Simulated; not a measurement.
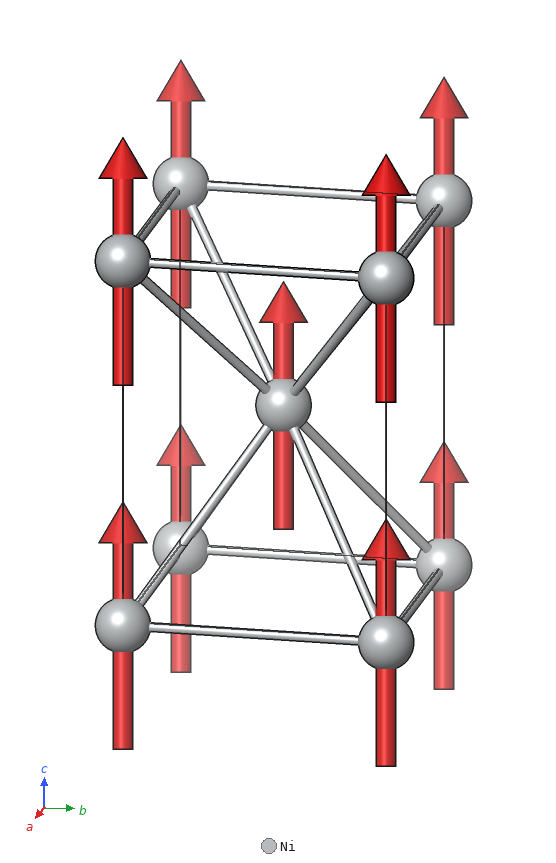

Ball-and-stick drawing of the structure, looking slightly off an axis. Atoms at the boundary of the simulation cell (the box) are drawn once for each face, edge or corner they touch. Arrows are the site magnetic moments above 0.25 μB; longer means larger, and red and blue are up and down (without spin-orbit coupling the axis itself is arbitrary).

This is the state reached for Ni. Theory: DFT PBEsol, scalar-relativistic, plane waves, PAW. Numerical settings: plane waves up to 420 eV, k-point mesh 24×24×18, Gaussian smearing of 0.15 eV, collinear spins.

### Which kind of magnetic order is this?

Ferromagnetic (within this cell). Site moments: 2 Ni +0.7 μB. The net spin moment of the whole cell is 1.2 μB.

Its origin is a structure as deposited in the Crystallography Open Database. The cell was then strained or its atoms displaced on purpose. It was run through an electronic-structure code as a DFT input.

At this level of theory the run's own cell isn't at rest (force components up to 0.7 eV/Å), so its distances can differ from those at equilibrium, the more so the softer the solid, and its magnetic state may change on relaxation.

Timing: the PBEsol single point behind this (2 atoms in its input) took 13 s of wall time on 2 threads of AMD EPYC 9R45 (Zen 5), with a peak memory of 0.95 GiB. Command: `dft run input.yaml --threads 2 --pin off --max-ram 5120MiB --backend cpu --events-out ev --progress --plain --runs-dir out`. The host was shared with other jobs. The program was a development build.
